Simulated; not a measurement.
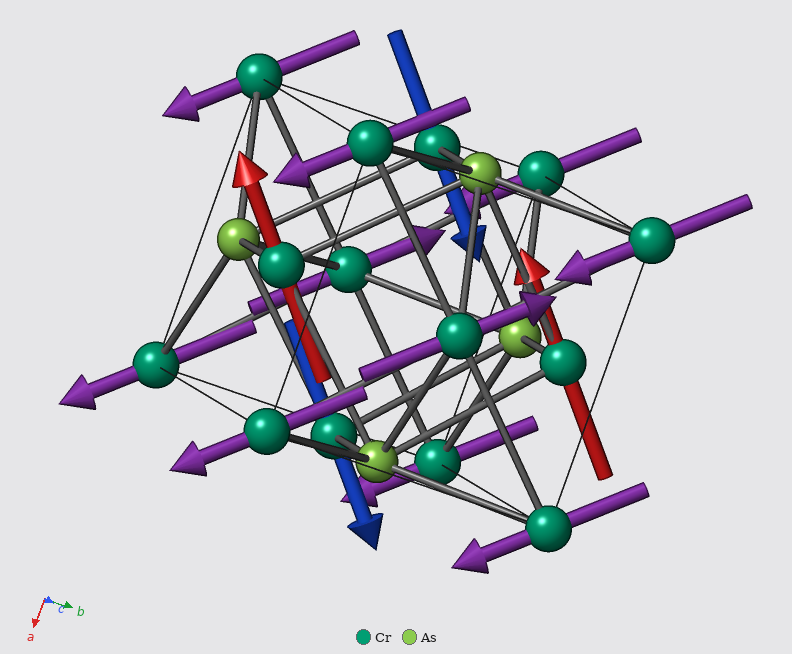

Drawn in the ball-and-stick manner and seen from a general direction. The simulation cell is drawn as a box. Arrows are the site magnetic moments above 0.25 μB (those induced on non-metal atoms are left out); longer means larger, in their computed directions (spin part only); red points roughly along the largest moment (counted as +), blue roughly against it and purple across it. The run used spinors without spin-orbit coupling, so the overall direction is arbitrary.

This is the state reached for Cr2As. The calculation used DFT, PAW plane waves, PBE, with E_cut = 420 eV, a 5×5×3 sampling of the Brillouin zone, Fermi-Dirac smearing of 0.018 eV, spinor wavefunctions.

> Describe the spin arrangement.

Non-collinear with no net moment (within this cell). Site moments: 4 Cr 1.3 to 2.1 μB. The net spin moment of the whole cell is 0.0 μB.

Origin of the cell: a structure as deposited in the Crystallography Open Database. Atoms and cell were optimised with DFT, PAW plane waves, PBE.

Timing: the run behind this (6 atoms in its input) needed 3.5 min on 2 threads of Arm Neoverse V2, with a peak memory of 0.72 GiB. The command was `dft run input.yaml --threads 2 --pin off --max-ram 3584MiB --backend cpu --events-out ev --progress --plain --runs-dir out`. The host was shared, so the time is rough. The program was a development build.
